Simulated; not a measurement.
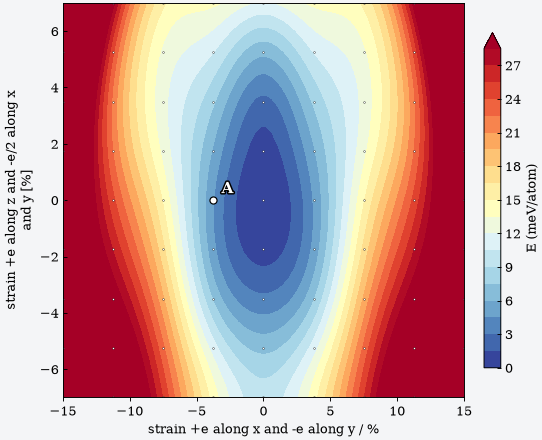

Bi (Im-3m, No. 229; 1 atom in the cell). The energy is mapped over two homogeneous strains (x, y and z along the cube axes). The first coordinate is: strain +e along x and -e along y; the second: strain +e along z and -e/2 along x and y. Nothing is relaxed (symmetry fixes all fractional coordinates). The scan uses a 9 × 9 grid; 45 points were computed and 36 follow by symmetry. Points are written as (first, second). Energies: meV/atom, counted from the lowest grid point. Computed with DFT PBE+D3(BJ), scalar-relativistic, plane waves, PAW. Settings: cutoff 420 eV, k-mesh 16×16×16, gaussian smearing 0.15 eV, no spin polarisation.

The picture shows filled contours, dots at the grid points, one colour for all values above the top of the scale, the point A. Between grid points the surface is interpolated.

Question: Which way does the force act at A, and how strong is it?

Answer: A, at (−3.75 %, 0.00 %), is not a stationary point. The computed force is 2.6 meV/atom for each 1 % towards larger values of the first coordinate and 0.32 meV/atom for each 1 % towards smaller values of the second coordinate.

The run behind this took 3.9 min on one thread of Intel Xeon 6975P-C (Granite Rapids). Launch command: `dft run input.yaml --threads 1 --pin off --max-ram 2048MiB --backend cpu --events-out ev --progress --plain --runs-dir out`. The host was shared with other jobs. The program was a development build.
